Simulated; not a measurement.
Consider this structure.

```
Hf Te
1.0
     3.85510    0.00000    0.00000
    -1.92755    3.33862    0.00000
     0.00000    0.00000    6.48307
Hf Te
1 2
Cartesian
  0.0000 0.0000 0.0000
  0.0000 2.2257 1.7989
  1.9276 1.1129 4.6841
```

Q: What crystal do these data define?

A: The formula is HfTe2. The atoms follow space group P-3m1 (No. 164); the Bravais lattice is primitive hexagonal. In terms of structure types, this is cadmium iodide (CdI₂, 1T) type. Content of the cell: 1 Hf, 2 Te (Z = 1). Each Hf has six Te in a distorted octahedral arrangement at 2.86 Å. Around each Te lie three Hf in a trigonal pyramidal arrangement at 2.86 Å. The contacts within bonding distance build HfTe2 layers parallel to (001).

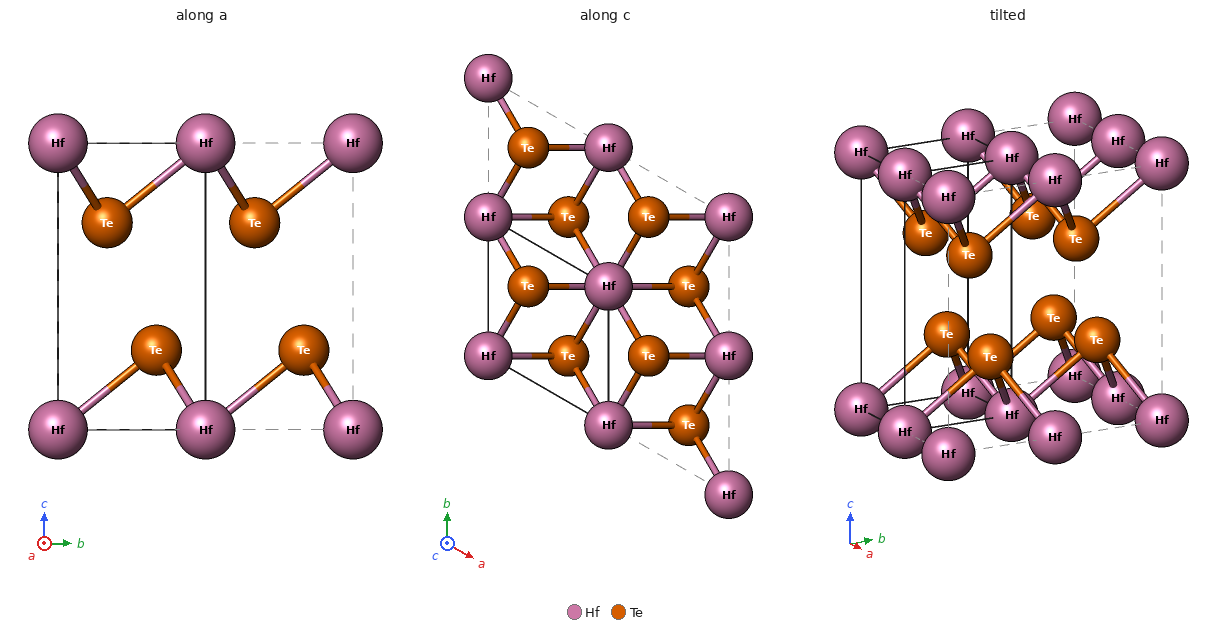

Structure drawing (ball-and-stick), viewed along the a axis, along the c axis and slightly off an axis. The structure is repeated 2×2×1 times; solid lines mark one conventional unit cell. Colours: hafnium pink, tellurium orange.

Its origin is a structure listed in the Materials Project. It was relaxed at fixed volume with the program, DFT PBE+D3(BJ), scalar-relativistic, plane waves, PAW.

Timing: the PBE+D3(BJ) fixed-volume relaxation behind this (3 atoms in its input) took 54 s of wall time on one thread of Arm Neoverse V2, with a peak memory of 0.52 GiB. The command was `dft run input.yaml --threads 1 --pin off --max-ram 2560MiB --backend cpu --events-out ev --progress --plain --runs-dir out`. The host was shared, and the program was a development build.
